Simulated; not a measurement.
**ThTe: 6 runs along one coordinate**

System: ThTe (Pm-3m, 2 atoms in the cell).
Method: Kohn-Sham DFT of a periodic cell, PBE, built-in PAW, no spin polarisation.

The 6 runs differ only in the geometry, by an even scaling of the cell at fixed fractional positions. The structure derives from an entry of the Crystallography Open Database.

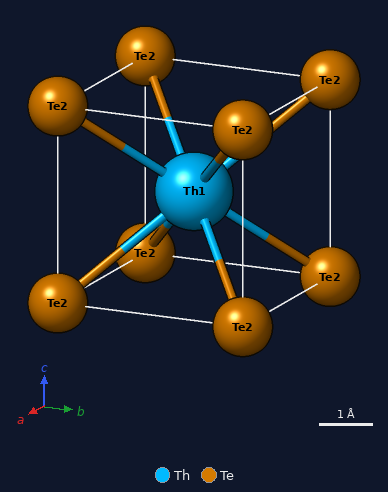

Figure 1. The structure of run 4 (ball-and-stick view of the cell of the calculation, seen at an oblique angle; atoms are numbered from 1 in the order of the input).

## Input of run 4
```yaml
crystal:
  lattice:
    - [3.8634179593, 0.0, 0.0]
    - [0.0, 3.8634179593, 0.0]
    - [0.0, 0.0, 3.8634179593]
  atoms:
    - { symbol: Th, position: [0.5, 0.5, 0.5] }
    - { symbol: Te, position: [0.0, 0.0, 0.0] }
hamiltonian:
  xc: pbe
  pseudopotentials: { kind: paw }
kpoints:
  mp_grid: { grid: [7, 7, 7] }
scf:
  occupations: { method: fermi_dirac, width: 0.05 }
output:
  forces: true
  stress: true
  eigenvalues: true
```

Command:
```bash
dft run input.yaml --threads 2 --pin off --max-ram 5120MiB --backend cpu --events-out ev --progress --plain --runs-dir out
```

Run 5 differs from it as follows:
```diff
-    - [3.8634179593, 0.0, 0.0]
-    - [0.0, 3.8634179593, 0.0]
-    - [0.0, 0.0, 3.8634179593]
+    - [3.8885057919, 0.0, 0.0]
+    - [0.0, 3.8885057919, 0.0]
+    - [0.0, 0.0, 3.8885057919]
```

## Results, with one run withheld

| run | volume per atom (Å³) | free energy per atom, from the lowest run given (meV) | pressure (GPa) |
| --- | --- | --- | --- |
| 1 | 27.137 | 22.17 | 5.05 |
| 2 | 27.702 | 8.06 | 2.98 |
| 3 | 28.267 | 0.91 | 1.11 |
| 4 | 28.833 | 0.00 | −0.57 |
| 5 | 29.398 | ? | ? |
| 6 | 29.963 | 14.51 | −3.44 |

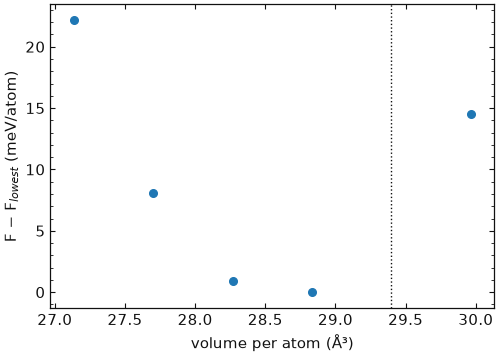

Figure 2. Free energy per atom of the runs given; the dotted line marks run 5.

Estimate the energy of run 5 from the others.

A cubic polynomial in V^(−2/3) (the Birch–Murnaghan form), fitted to the 5 runs given, misses them by under 0.01 meV per atom. With x = V^(−2/3) − 0.10755 Å⁻², it reads F = 0.38604 + 2092.3 x + 1.4805e+06 x² + 2.4463e+06 x³ (meV per atom). At run 5 it gives 4.73 meV per atom, and the run itself gives 4.72. The slope of the fit gives a pressure −dF/dV of −2.08 GPa there, and the run prints −2.08 GPa. The fit has its minimum at 28.634 Å³ per atom, where V d²F/dV² gives 83.8 GPa: the bulk modulus at this level, since symmetry fixes the shape and the positions.

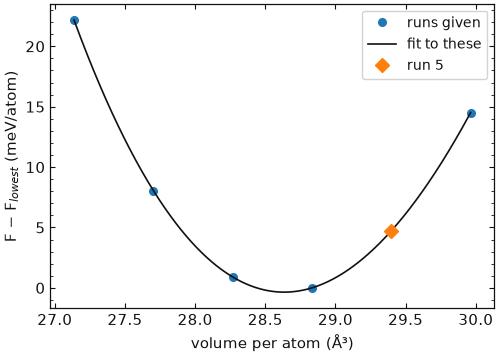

Figure 3. The fit and the withheld run.

## Output, shortened to warnings, some set-up lines, iterations and results (run 5)
```
Basis set: ecut = 420 eV, 1189 PW (Γ), exchange–correlation on 54×54×54 points (8 copies of the dense FFT grid, shifted against one another)
Symmetry: 48 space group operations
k-points: 20 of 343
Initial density: superposition of atomic densities (neutral atoms: chi_scale 0, normalization atom), corrected by the library's trained network
[...]
SCF iter   1: F=—  HF=-20215.796877 eV  |F-HF|=—  |Δ(HF+E_count)|=         —  Δρ=4.99e-3  dr2=1.36e-2  ethr=1.77e-3  ⟨swp⟩=5.5  Hψ=1648  notcnv=0
SCF iter   2: F=—  HF=-20215.794795 eV  |F-HF|=—  |Δ(HF+E_count)|=   2.08e-3  Δρ=2.96e-3  dr2=4.82e-3  ethr=4.86e-5  ⟨swp⟩=2.5  Hψ=811  notcnv=0
SCF iter   3: F=—  HF=-20215.794148 eV  |F-HF|=—  |Δ(HF+E_count)|=   6.48e-4  Δρ=5.44e-4  dr2=1.79e-4  ethr=1.72e-5  ⟨swp⟩=2.1  Hψ=644  notcnv=0
SCF iter   4: F=—  HF=-20215.794125 eV  |F-HF|=—  |Δ(HF+E_count)|=   2.32e-5  Δρ=2.04e-4  dr2=3.17e-5  ethr=6.39e-7  ⟨swp⟩=2.0  Hψ=567  notcnv=0
SCF iter   5: F=—  HF=-20215.794093 eV  |F-HF|=—  |Δ(HF+E_count)|=   3.19e-5  Δρ=5.34e-5  dr2=8.72e-7  ethr=1.13e-7  ⟨swp⟩=2.0  Hψ=452  notcnv=0
SCF iter   6: F=-20215.794093 eV  HF=-20215.794093 eV  |F-HF|=5.85e-8  |Δ(HF+E_count)|=   3.75e-7  Δρ=1.17e-5  dr2=8.40e-8  ethr=3.57e-10  ⟨swp⟩=7.9  Hψ=2009  notcnv=0
SCF 1 converged in 6 iterations: F = -20215.794093 eV  dr2 = 8.40e-8
SCF converged after 6 iterations
Free energy (F): -20215.794093 eV
Harris-Foulkes:  -20215.794093 eV  (|F-HF|=5.85e-8)
Internal energy: -20215.783113 eV  (E = F + TS)
E sigma→0 (E₀):  -20215.788603 eV
Entropy (-TS):   -0.010980 eV (-5.490 meV/atom)
Fermi energy:    15.022720 eV
--- Per-component energies (eV) ---
  E_band       = -196.513851
  E_kinetic    = 405.682597
  E_local      = -1405.345531  (includes V_loc(G=0)·N_el)
  E_nonlocal   = -152.081575
  E_hartree    = 832.602071
  E_xc         = -513.429095
  E_vxc        = -282.339349  (∫ρ·V_xc dr)
  E_paw        = -16711.657266  (= ΣΔE_a)
  E_vpaw       = -427.623054  (= ΣTr[D̂ρ^β])
  E_aug_tail   = -0.000224  (compensation charges beyond the density's cutoff)
  E_ewald      = -2671.554089
  E_smearing   = -0.010980  (= −TS)
  E_closure    = -0.000000  (closes the sum)
  Σ components = -20215.794093   (vs F -20215.794093, Δ=0.00e0)
--- Forces (eV/Å), atoms counted from 1 ---
  atom   1  Th     0.00000000    -0.00000000    -0.00000000
  atom   2  Te     0.00000000    -0.00000000     0.00000000
  max |Σ_I F_I| component: 5.69e-30 eV/Å
--- Stress (GPa, compression-positive) ---
       -2.080518       0.000000       0.000000
       -0.000000      -2.080518       0.000000
        0.000000      -0.000000      -2.080518
  P = ⅓ Tr σ = -2.0805 GPa (-20.805 kbar)
```

Notes: Spin–orbit coupling is left out, which matters for Th.

Timing: 6 timed runs behind this (PBE single point; inputs of 2 atoms) needed 0.93 to 1.1 s of wall time each (median 1 s), on 2 threads of Arm Neoverse V1. The hosts were shared, so the times are rough. The program was a development build.
